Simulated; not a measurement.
System: MoS₂, space group R3m (No. 160).

Starting cell:
```yaml
crystal:
  lattice:
    - [1.58000, 0.91221, 6.15000]
    - [-1.58000, 0.91221, 6.15000]
    - [0.00000, -1.82443, 6.15000]
  atoms:
    - { symbol: Mo, position: [0.00000, 0.00000, 0.00000] }
    - { symbol: S, position: [0.41700, 0.41700, 0.41700] }
    - { symbol: S, position: [0.25000, 0.25000, 0.25000] }
```

Calculation: plane-wave DFT, no spin polarisation; energies at scaled volumes of the given cell, shape and fractions fixed, counted from the fit's minimum, third-order Birch-Murnaghan fit. Level: PBE.

| setting | value |
| --- | --- |
| k mesh | 10×10×10 |
| occupations | Fermi–Dirac |
| smearing width | 0.05 eV |
| potentials | built-in PAW |
| wave cutoff | 420 eV |
| density cutoff | 1680 eV |

Predict the energy and pressure against volume. The volume takes the values 16.66, 17.02, 17.37, 17.73, 18.08, 18.44, 18.79 Å³/atom.

A third-order Birch–Murnaghan fit gives V0 = 18.36 Å³/atom, B0 = 141 GPa and B′ = 4.4. The energy is 82.22 meV/atom at volume 16.66 Å³/atom and 4.27 meV/atom at 18.79 Å³/atom; the lowest computed point is at volume 18.44 Å³/atom (0.14 meV/atom), and no other minimum shows. The pressure falls from 16.94 GPa at volume 16.66 Å³/atom to −3.11 GPa at 18.79 Å³/atom, and changes sign near 18.36 Å³/atom.

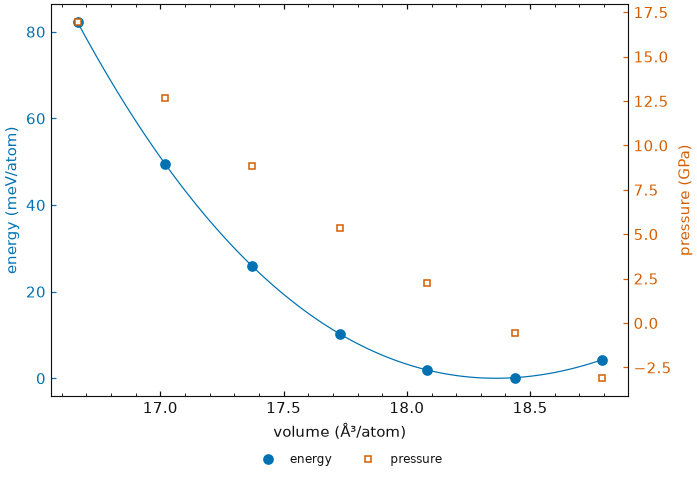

Caveats: the atomic fractions, and in a volume scan the shape, are frozen while scaling, which makes layered, chain and framework solids too stiff.

Run time: a run of the PBE equation of state behind this (3 atoms in its input) took 50 s of wall time on one thread of Intel Xeon at 2.3 GHz. The host was shared, so the time is rough. The program was a development build.
